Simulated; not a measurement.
Zr: field-gradient calculation

System: Zr (Im-3m, 1 atom in the cell).
Method: DFT, PBEsol, PAW with the program's default frozen-core files, scalar-relativistic, no spin polarisation.

The structure derives from an entry of the Crystallography Open Database. It belongs to a series of runs on one base structure; here: volume scaled by 1.01, PAW files.

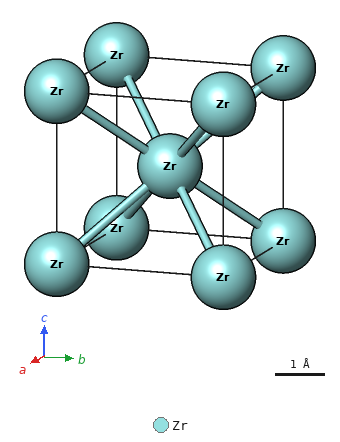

Fig. 1: The structure as given in the input (ball-and-stick view of the cell 2 times as large as that of the calculation, set on its symmetry axes, seen slightly off an axis).

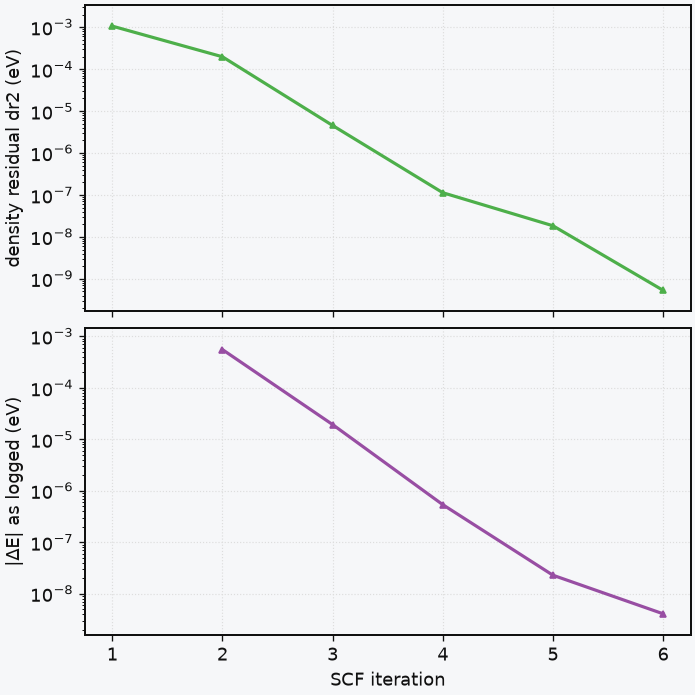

Fig. 2: Convergence of the self-consistent field: density residual dr2 and size of the energy change against the SCF iteration. The residual falls at every step.

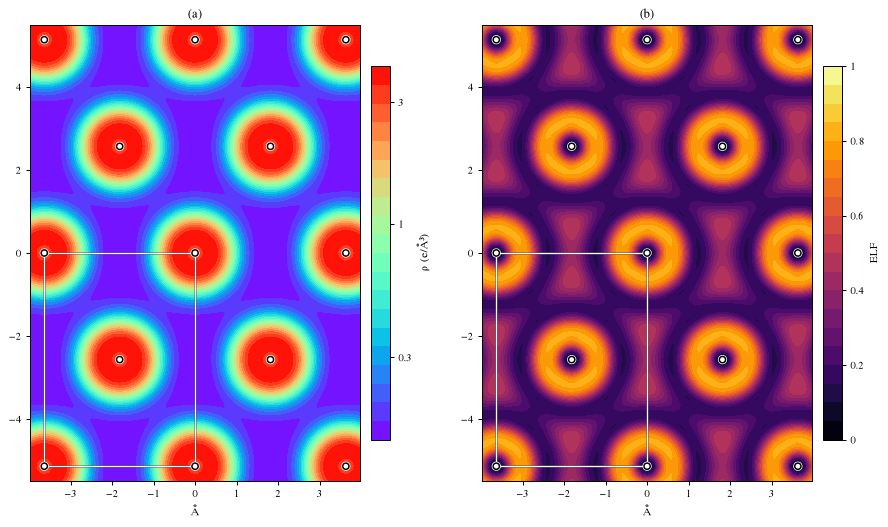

Fig. 3: (a) valence pseudo-density; (b) ELF on the (101) plane of the conventional cell. Circles mark the nuclei in the plane (Zr). Atoms in the plane: Zr. Zr–Zr (3.15 Å): ρ at the midpoint is about 0.17 e/Å³; the ELF is about 0.20 at the midpoint; no shared electron pair. Away from the nuclei the density in this plane falls to 0.14 e/Å³ at its lowest. The strong features right at Zr lie inside the PAW spheres (semicore, d or f shells) and say nothing about bonding. The fields are those of the smooth PAW valence density.

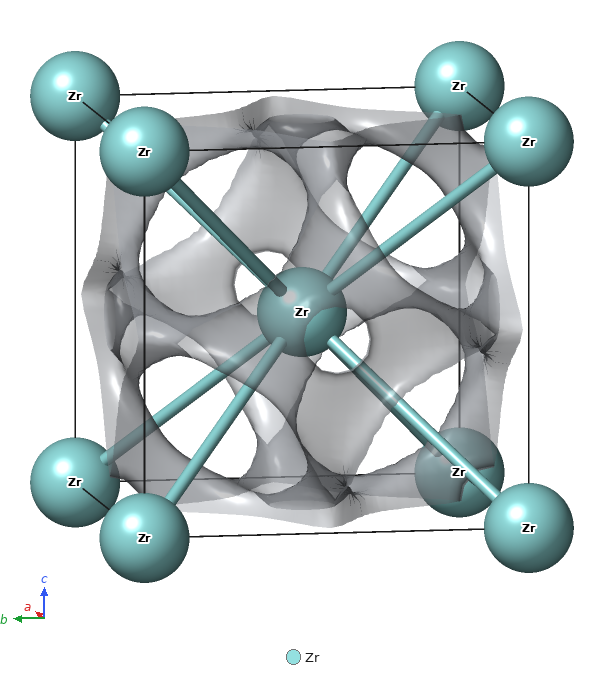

Fig. 4: Isosurface of the electron localisation function at 0.45 (grey), seen at an oblique angle. Only the valence region is drawn (cores and ρ < 0.01 e/Å³ removed). Sticks mark near contacts. The outline is the cell set on symmetry axes. Along the contacts the grid gives the following. Zr–Zr (3.15 Å): the ELF is about 0.20 at the midpoint; no localised pair between them.

These pictures come from the run below.

## The input
```yaml
crystal:
  lattice:
    - [-1.8160133332, 1.8160133332, 1.8160133332]
    - [1.8160133332, -1.8160133332, 1.8160133332]
    - [1.8160133332, 1.8160133332, -1.8160133332]
  atoms:
    - { symbol: Zr, position: [0.0, 0.0, 0.0] }
kpoints:
  mp_grid: { grid: [14, 14, 14] }
scf:
  occupations: { method: fermi_dirac, width: 0.08 }
hamiltonian:
  xc: pbesol
  pseudopotentials: { kind: paw }
output:
  forces: true
  stress: true
  eigenvalues: true
  efg: { contact_densities: true }
  write_density: true
  write_potential: true
  elf: true
  volumetric_format: npy
```

Run as:
```bash
dft run input.yaml --threads 1 --pin off --max-ram 3072MiB --backend cpu --events-out ev --progress --plain --runs-dir out
```

## The program's output
```
Zr: output.efg is read without spin–orbit coupling, which moves field gradients at and beside such atoms by some per cent and up to a factor of two; PAW files take it under magnetization.noncollinear and magnetization.spin_orbit
Engine: dft, aarch64-unknown-linux-gnu
Pseudopotentials: kind: paw
Pseudopotential: Zr, paw, valence charge 12, recommended cutoff 420 eV (normal), Zr.paw
Functional definition: PBEsol
  exchange = pbesol_x
  correlation = pbesol_c
Crystal: 1 atoms, lattice volume = 23.956 Å³
Basis set: ecut = 420 eV, 459 PW (Γ), exchange–correlation on 48×48×48 points (8 copies of the dense FFT grid, shifted against one another)
Bands: 10, of which v1, the nominal top of the filled ones, is band 6 counted from 1 (5 counted from 0)
Symmetry: 48 space group operations
Space group: Im-3m (ITA 229), of the structure as read, at distance tolerance 2.9e-5 Å
k-points: 104 of 2744
Non-local potential: Zr, projectors of the file, l = 0: 3, l = 1: 2, l = 2: 2, l = 3: 2
PAW form: soft (Blöchl's): semilocal exchange-correlation on the pseudo side does not see the compensation charge
PAW frozen core: Zr, regenerated for the run's functional, and the local potential with it (the file was generated under x = pbe(κ = 0.804, μ = 0.2195149727645171), c = pbe(β = 0.06672455060314922))
PAW one-centre angular grid: Zr, 590 points (default); XC on 64 Gauss nodes
Initial density: superposition of atomic densities (neutral atoms: chi_scale 0, normalization atom), corrected by the library's trained network
Initial wavefunctions: pseudopotential atomic-orbital guess
Functional: x = pbesol(κ = 0.804, μ = 0.12345679012345678), c = pbesol(β = 0.046)
SCF iter   1: F=—  HF=-4128.537350 eV  |F-HF|=—  |Δ(HF+E_count)|=         —  Δρ=2.85e-3  dr2=1.06e-3  ethr=1.77e-3  ⟨swp⟩=5.1  Hψ=5862  notcnv=0
preconditioner: auto → none  [metal: Δε(μ)=0.009 eV  Ē_g=4.785 eV  σ=0.080 eV  W_gap=0.03  n_scr=0 (ndim 8)  ℏωp=15.2 eV  f_vac=0.000  D(μ)=1.93/eV (n_scr^D=18)]
SCF iter   2: F=—  HF=-4128.536797 eV  |F-HF|=—  |Δ(HF+E_count)|=   5.53e-4  Δρ=1.32e-3  dr2=1.97e-4  ethr=8.82e-6  ⟨swp⟩=2.0  Hψ=2272  notcnv=0
SCF iter   3: F=—  HF=-4128.536816 eV  |F-HF|=—  |Δ(HF+E_count)|=   1.93e-5  Δρ=1.51e-4  dr2=4.53e-6  ethr=1.64e-6  ⟨swp⟩=1.0  Hψ=1040  notcnv=0
SCF iter   4: F=—  HF=-4128.536816 eV  |F-HF|=—  |Δ(HF+E_count)|=   5.36e-7  Δρ=3.16e-5  dr2=1.13e-7  ethr=3.78e-8  ⟨swp⟩=2.2  Hψ=1355  notcnv=0
iter 5 did not close the SCF: its close was put off for the readings that it lacked (scf_convergence_deferred on its scf_iter line)
SCF iter   5: F=-4128.536816 eV  HF=-4128.536816 eV  |F-HF|=5.48e-9  |Δ(HF+E_count)|=   2.28e-8  Δρ=1.18e-5  dr2=1.84e-8  ethr=9.45e-10  ⟨swp⟩=2.4  Hψ=1554  notcnv=0
SCF iter   6: F=-4128.536816 eV  HF=-4128.536816 eV  |F-HF|=1.98e-10  |Δ(HF+E_count)|=   4.06e-9  Δρ=2.15e-6  dr2=5.31e-10  ethr=1.54e-10  ⟨swp⟩=4.8  Hψ=4894  notcnv=0
SCF 1 converged in 6 iterations: F = -4128.536816 eV  dr2 = 5.31e-10
  greatest PAW one-centre occupation: 0.997 electrons in one spin orbital (limit 2), on the Zr atom at site 0 (counted from 0), in its partial waves of l = 0
SCF converged after 6 iterations
Free energy (F): -4128.536816 eV
Harris-Foulkes:  -4128.536816 eV  (|F-HF|=1.98e-10)
Internal energy: -4128.495194 eV  (E = F + TS)
E sigma→0 (E₀):  -4128.516005 eV
Entropy (-TS):   -0.041622 eV (-41.622 meV/atom)
Fermi energy:    13.134188 eV
--- Per-component energies (eV) ---
  E_band       = -103.060802
  E_kinetic    = 331.691965
  E_local      = -642.029853  (includes V_loc(G=0)·N_el)
  E_nonlocal   = 82.455890
  E_hartree    = 197.987088
  E_xc         = -159.670610
  E_vxc        = -189.311323  (∫ρ·V_xc dr)
  E_paw        = -2900.263741  (= ΣΔE_a)
  E_vpaw       = -81.841853  (= ΣTr[D̂ρ^β])
  E_aug_tail   = 0.000024  (compensation charges beyond the density's cutoff)
  E_ewald      = -1038.831675
  E_core_change = 0.165720  (= ΣΔE_core)
  E_smearing   = -0.041622  (= −TS)
  E_closure    = 0.000000  (closes the sum)
  Σ components = -4128.536816   (vs F -4128.536816, Δ=0.00e0)
--- Forces (eV/Å), atoms counted from 1 ---
  atom   1  Zr    -0.00000000     0.00000000     0.00000000
  max |Σ_I F_I| component: 3.08e-32 eV/Å
--- Stress (GPa, compression-positive) ---
       -7.379622      -0.000000       0.000000
        0.000000      -7.379622      -0.000000
       -0.000000       0.000000      -7.379622
  P = ⅓ Tr σ = -7.3796 GPa (-73.796 kbar)
--- PAW observables at the nuclei: V_zz in 10²¹ V/m², potentials from the cell's mean, atoms counted from 1 ---
  atom   1  Zr V_zz =    +0.000000   η = 0.0000   by run symmetry: forbidden
            electrostatic potential = -5927.612674 V   contact ρ = 489726.728432 e/Å³
--- Band table (eV; the first three rows and the last of 104) ---
  k-point 0: bands = ["-35.3100", "-12.8840", "-12.8840", "-12.8840", "7.8038", "14.2347", "14.2347", "14.2347", "16.6438", "16.6438"]
  k-point 1: bands = ["-35.3034", "-12.9311", "-12.8985", "-12.8843", "7.9725", "14.1236", "14.1976", "14.3972", "16.4752", "16.6431"]
  k-point 2: bands = ["-35.2848", "-13.0611", "-12.9388", "-12.8852", "8.4498", "13.8326", "14.0293", "14.8758", "16.1990", "16.6559"]
  k-point 103: bands = ["-35.0771", "-13.4988", "-13.4988", "-13.4988", "10.7191", "10.7191", "18.6092", "18.6092", "18.6092", "20.3022"]
```

## Results in brief

- outcome: converged
- space group (tolerance 0.01 Å): Im-3m (229)
- electrons treated: 12
- free energy: −4128.5368 eV
- Fermi energy: 13.134 eV
- pressure: −7.38 GPa
- field gradient V_zz (10²¹ V/m²): zero at all sites
- largest force (length of the vector): under 0.001 eV/Å
- hardware: 1 thread of Arm Neoverse V1, 24 GiB of memory available, shared host
- wall time: 3.2 s
- peak memory: 0.35 GiB

## Notes

Warnings of the run: the field gradients leave out spin–orbit coupling. The cell is under a tension of 7.4 GPa at this level, so it is not at its volume of zero pressure.
